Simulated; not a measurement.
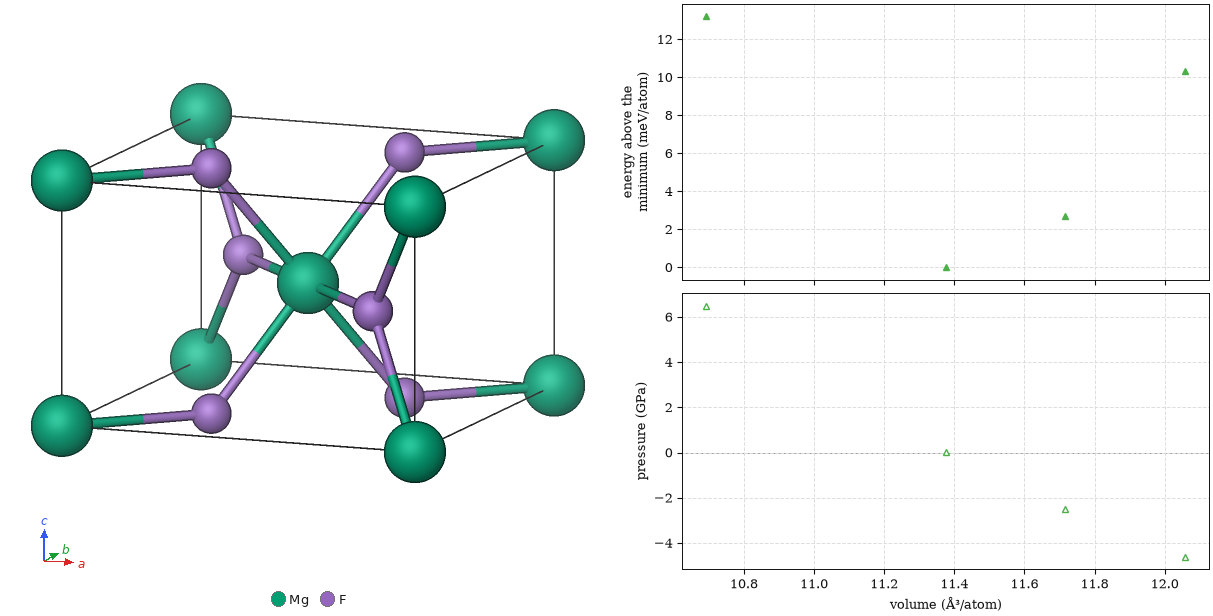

The figure shows the energy above the minimum and pressure against volume for MgF₂, space group P4_2/mnm (No. 136). The conventional cell is drawn beside the plot.

Structure:
```cif
data_structure
_symmetry_space_group_name_H-M 'P 1'
_symmetry_Int_Tables_number 1
_cell_length_a 4.6976
_cell_length_b 4.6976
_cell_length_c 3.0931
_cell_angle_alpha 90.000
_cell_angle_beta 90.000
_cell_angle_gamma 90.000
_cell_volume 68.26
loop_
_atom_site_label
_atom_site_type_symbol
_atom_site_fract_x
_atom_site_fract_y
_atom_site_fract_z
_atom_site_occupancy
Mg1 Mg 0.00000 0.00000 0.00000 1
Mg2 Mg 0.50000 0.50000 0.50000 1
F1 F 0.30356 0.30356 0.00000 1
F2 F 0.19644 0.80356 0.50000 1
F3 F 0.69644 0.69644 0.00000 1
F4 F 0.80356 0.19644 0.50000 1
```

How it was computed, with an electronic-structure code: third-order Birch-Murnaghan fit to density functional energies at scaled volumes of the given relaxed cell, shape and atoms relaxed at each volume; energies count from the fitted minimum; plane waves with PAW datasets, Γ-centred k mesh. Level: PBE, no spin polarisation.

```tsv
setting	value
wave cutoff	420 eV
k mesh	6×6×8
occupations	Gaussian
smearing width	0.02 eV
```

The point at volume 11.035 Å³/atom is left out of the plot. What does the calculation give there?

```tsv
volume (Å³/atom)	energy above the minimum (meV/atom)	pressure (GPa)
11.035	3.1	2.99
```

Wall-clock times with 6 atoms in the input, where recorded: PBE fixed-volume relaxation (4 runs), 9.6 to 11 s each; PBE cell relaxation, 19 s. They ran on one thread of Intel Xeon 6975P-C (Granite Rapids). Launch command: `dft run input.yaml --threads 1 --pin off --max-ram 2560MiB --backend cpu --events-out ev --progress --plain --runs-dir out`. This isn't a like-for-like benchmark. The hosts were shared, and the program was a development build.
